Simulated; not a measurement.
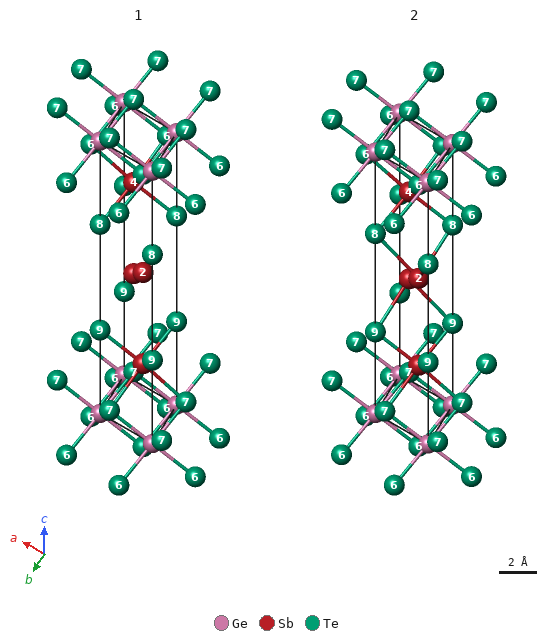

Two geometries of crystalline GeSb4Te4 (set up in P-3m1): one is the relaxed structure, the other was perturbed away from it. The picture is a ball-and-stick view of the cell of the calculation, seen from a free direction.

The calculation used an electronic-structure code, DFT PBE, scalar-relativistic, plane waves, PAW. (plane-wave cutoff 420 eV; k-point mesh 12 × 12 × 2; occupations gaussian; smearing width 0.01 eV; no spin polarisation)

Which one is perturbed?

Structure 2 is the perturbed one. Uniaxial strain along c, −4.0 %, is applied. The a and b axes and the atoms are relaxed. Cell: a = b 4.330 → 4.372 Å (+1.0 %), c 17.649 → 16.943 Å (−4.0 %). Volume −2.1 %. The largest moves relative to the cell, 0.10 Å, are those of Te atoms. By element the largest moves are Te 0.10 Å, Sb 0.06 Å. Ge stays in place. Some distances before and after: Sb–Te 3.639 → 3.495 Å, Sb–Te 3.206 → 3.197 Å, Sb–Sb 2.945 → 2.953 Å, Sb–Te 3.028 → 3.033 Å. The space group stays P-3m1 (No. 164). Energy change: +4.5 meV per atom. Pressure: 0.0 GPa before, 0.4 GPa after. The principal stresses (compression positive) are 1.2 GPa along c and none across it.

Limits of the set-up: without a dispersion correction the spacing of layers or molecules that only dispersion holds together is unreliable.

Wall-clock times with 9 atoms in the input, where recorded: PBE single point, 14 s; PBE cell relaxation, 2.6 min. They ran on 2 threads of Intel Xeon 6975P-C (Granite Rapids). Launch command: `dft run input.yaml --threads 2 --pin off --max-ram 5120MiB --backend cpu --events-out ev --progress --plain --runs-dir out`. Each time covers all that its run computed. The hosts were shared, and the program was a development build.
